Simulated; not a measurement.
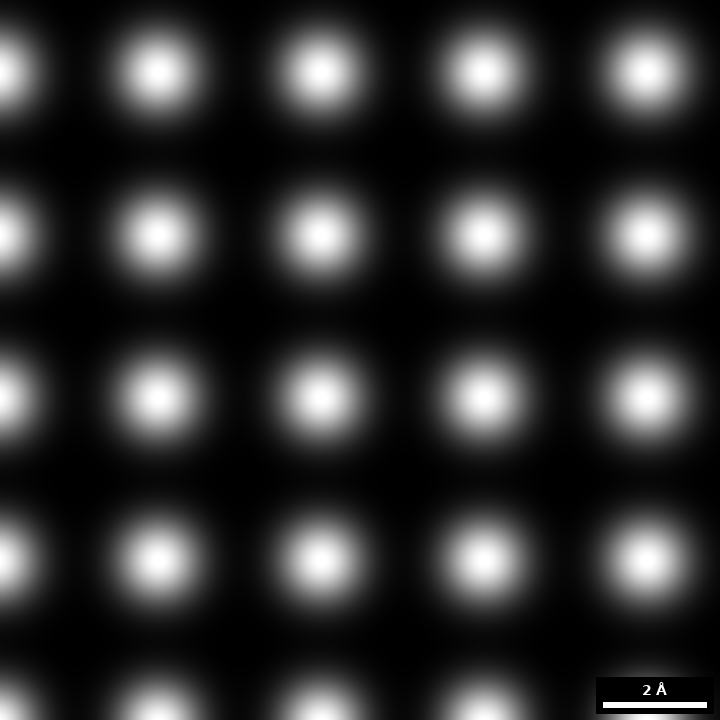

HAADF-like image of Ca (I4/mmm, No. 139). Simulation: incoherent imaging, intensity Z^1.7 per atom, probe width 1.30 Å, thin sample. Structure used: the geometry relaxed with DFT r2SCAN, scalar-relativistic, plane waves, PAW.

```
Ca
1.0
     4.47634    0.00000    0.00000
     0.00000    4.47634    0.00000
     0.00000    0.00000    4.32096
Ca
2
Direct
  0.00000 0.00000 0.50000
  0.50000 0.50000 0.00000
```

### Along which zone axis is the crystal seen: [112], [102], [111] or [001]? (Directions equivalent by symmetry count as one.)

[001]. The projected cells are 1.28 × 3.17 Å, 90° for [112]; 1.99 × 2.45 Å, 114° for [102]; 3.57 × 3.63 Å, 119° for [111]; 3.17 × 3.17 Å, 90° for [001], and the image repeats as the [001] one does.

Cost: the r2SCAN cell relaxation behind this (8 atoms in its input) took 14 min (wall time) on one thread (processor not recorded). The program was a development build.
